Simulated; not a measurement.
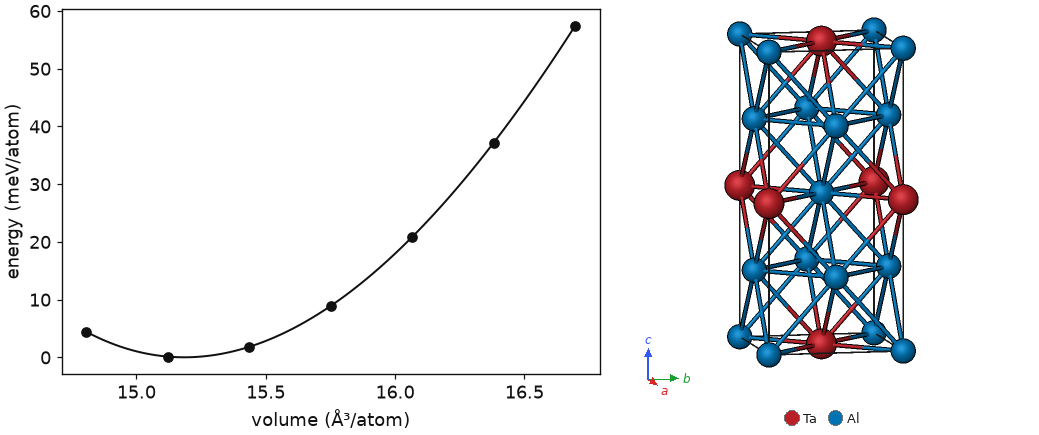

The picture above shows the energy against volume for TaAl₃, space group I4/mmm (No. 139). The conventional cell is drawn beside the plot.

The given structure:
```cif
data_structure
_symmetry_space_group_name_H-M 'P 1'
_symmetry_Int_Tables_number 1
_cell_length_a 5.0607
_cell_length_b 5.0607
_cell_length_c 5.0607
_cell_angle_alpha 135.393
_cell_angle_beta 135.393
_cell_angle_gamma 64.920
_cell_volume 63.00
loop_
_atom_site_label
_atom_site_type_symbol
_atom_site_fract_x
_atom_site_fract_y
_atom_site_fract_z
_atom_site_occupancy
Ta1 Ta 0.50000 0.50000 0.00000 1
Al1 Al 0.25000 0.75000 0.50000 1
Al2 Al 0.75000 0.25000 0.50000 1
Al3 Al 0.00000 0.00000 0.00000 1
```

Method: all-electron LAPW DFT, no spin polarisation; energies at scaled volumes of the given cell, shape and fractions fixed, counted from the fit's minimum, third-order Birch-Murnaghan fit. Level: LDA.

- k mesh: 10×10×10
- occupations: Fermi–Dirac
- smearing width: 0.05 eV
- potentials: all electron LAPW, scalar relativistic
- program settings: basis error eV/atom 0.002

This calculation gives: equilibrium volume 15.19 Å³/atom and bulk modulus 144 GPa.

Now the level changes from LDA to r2SCAN. How do these quantities change?

The equilibrium volume rises from 15.19 to 15.64 Å³/atom (+3.0 %) and the bulk modulus hardly changes (144 and 142 GPa).

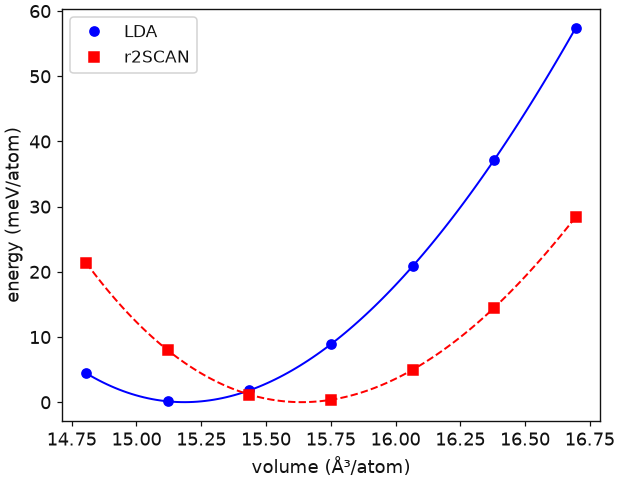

The two results together.

For both, limits of the calculation: shape and atomic fractions are frozen while scaling, which makes layered, chain and framework solids too stiff.

V0 and the bulk modulus come from third-order Birch–Murnaghan fits.

Wall-clock times with 4 atoms in the input: LDA equation of state, 2.7 min; r2SCAN equation of state, 3.1 min. They ran on 2 threads of Arm Neoverse V2. Each time covers all that its run computed. The hosts were shared with other jobs. The program was a development build.
